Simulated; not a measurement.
Convergence test: the k-point mesh is varied and all else is held.
The run: BP (F-43m, 2 atoms in the cell), by the program, DFT, PBE, PAW with the program's default frozen-core files, scalar-relativistic; cutoff 420 eV, Fermi–Dirac smearing of 0.08 eV.
ΔE is the free energy less its value at the densest setting, 17×17×17.
Dashed lines or grey bands mark the tolerance: 1 meV/atom and 0.1 GPa.
Values: 4×4×4, 6×6×6, 9×9×9 and 17×17×17.

Question: How do the results converge (to 1 meV/atom and 0.1 GPa)?

Answer: The free energy is within 1 meV/atom of the densest setting's value from 9×9×9 on. It is off by 86 meV/atom at 4×4×4 and 8.7 meV/atom at 6×6×6 (always above it). The pressure is within 0.1 GPa of the densest setting's value from 9×9×9 on. It is 2.23 GPa at 4×4×4, 1.26 GPa at 6×6×6 and 1.13 GPa at 17×17×17.

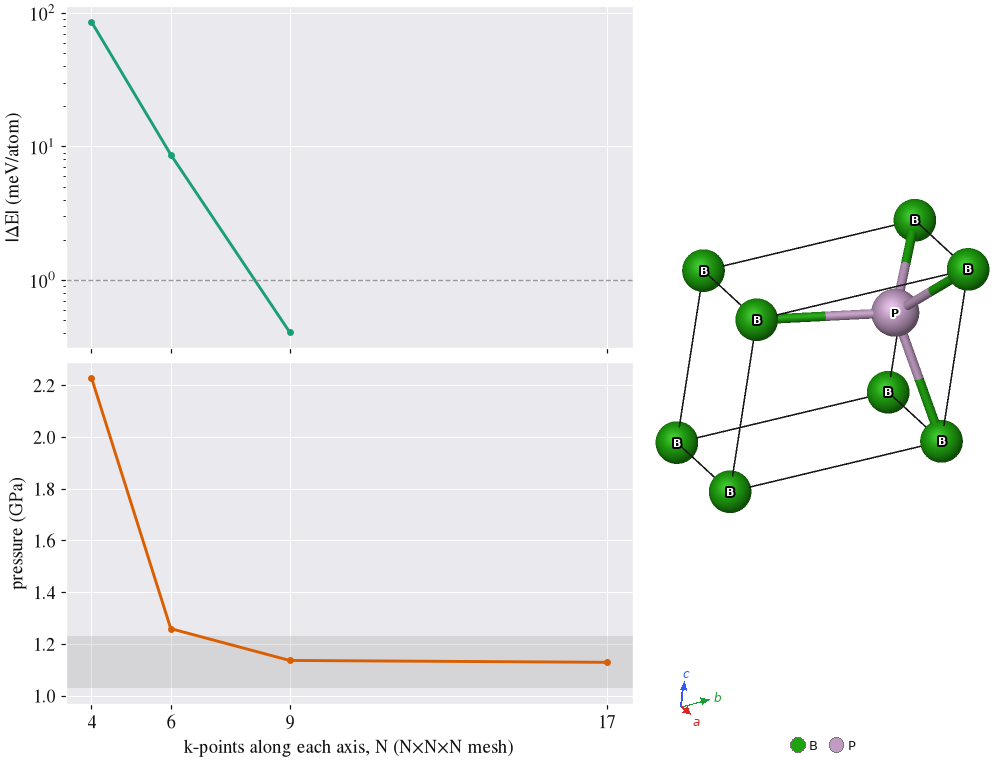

Beside the plot: the structure.

Cost: 4 timed runs behind this (inputs of 2 atoms) took 2.9 to 9 s of wall time each, on one thread (processor not recorded). The program was a development build.
